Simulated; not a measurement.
System: Hf₃N₄ (space group Fd-3m).

Calculation: third-order Birch-Murnaghan fit to density functional energies at scaled volumes of the given relaxed cell, shape and atoms relaxed at each volume (as far as symmetry leaves them free); energies count from the fitted minimum; plane waves with PAW datasets, Γ-centred k mesh. All runs: no spin polarisation.

```
       setting     value
        k mesh     6×6×6
   occupations  Gaussian
smearing width   0.02 eV
```

Settings that differ: r2SCAN: wave cutoff 500 eV; PBEsol: wave cutoff 420 eV.

Predict the pressure against volume, with one curve for each functional. The cases: r2SCAN; PBEsol.

The fitted equilibrium volumes, smallest first, are PBEsol 13.04, r2SCAN 13.20 Å³/atom. The fitted bulk moduli, smallest first, are PBEsol 227, r2SCAN 230 GPa. For r2SCAN, the pressure falls from 37.79 GPa at volume 11.618 Å³/atom to −18.12 GPa at 14.523 Å³/atom, and changes sign near 13.20 Å³/atom. For PBEsol, the pressure falls from 37.48 GPa at volume 11.473 Å³/atom to −17.90 GPa at 14.342 Å³/atom, and changes sign near 13.04 Å³/atom.

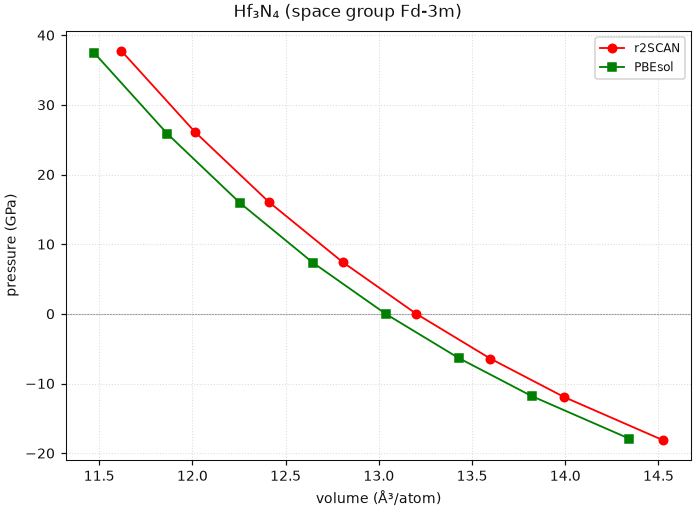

Limits of the calculation: a crossing between the sampled k points may be missed (PBEsol).

Wall time of the runs with 14 atoms in the input, where recorded: PBEsol relaxation (7 runs), 6.2 to 8.9 s each; PBEsol cell relaxation, 23 s; r2SCAN relaxation (7 runs), 21 to 31 s each; r2SCAN cell relaxation, 29 s. They ran on 4 threads of virtual AMD Turin (Zen 5). Each time covers all that its run computed. The hosts were shared, and the program was a development build.
